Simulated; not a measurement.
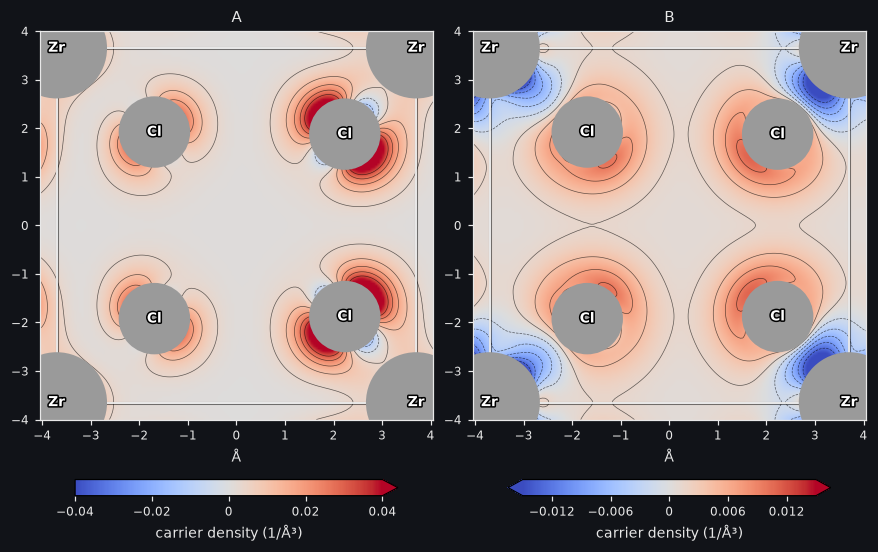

ZrCl$_{4}$, doped once with holes and once with electrons (0.25 e in the calculation's cell of 10 atoms, uniform background, atoms fixed). Each panel shows the carrier's density (positive where it sits) on the (101̄) plane of the conventional cell; grey discs cover the cores. Cores are masked to 1.0 Å (Zr) and 0.7 Å (Cl).

Space group P2/c; not relaxed (largest force 0.3 eV/Å).

Theory: DFT r2SCAN, scalar-relativistic, plane waves, PAW.

Q: Which panel shows the hole and which the electron?

A: A is the hole: outside the cores it is densest at the edge of the masked core of Cl; it divides as Cl about 95 % and Zr little. B is the electron: outside the cores it is densest at the edge of the masked core of Zr; it divides as Cl about 75 % and Zr about 25 %. Shares are sums over atomic cells sized by the Bader volumes, which fill 10 % (Zr) and 90 % (Cl) of the cell, so only an excess over these marks a preference; they are shares of the net change, screening included, and the band-edge orbitals themselves can be more concentrated.

Timing: 3 timed runs behind this (inputs of 10 atoms) took 2.1 min of wall time each, on 2 threads of Arm Neoverse N1. Launch command: `dft run input.yaml --threads 2 --pin off --max-ram 4096MiB --backend cpu --events-out ev --progress --plain --runs-dir out`. The hosts were shared with other jobs. The program was a development build.
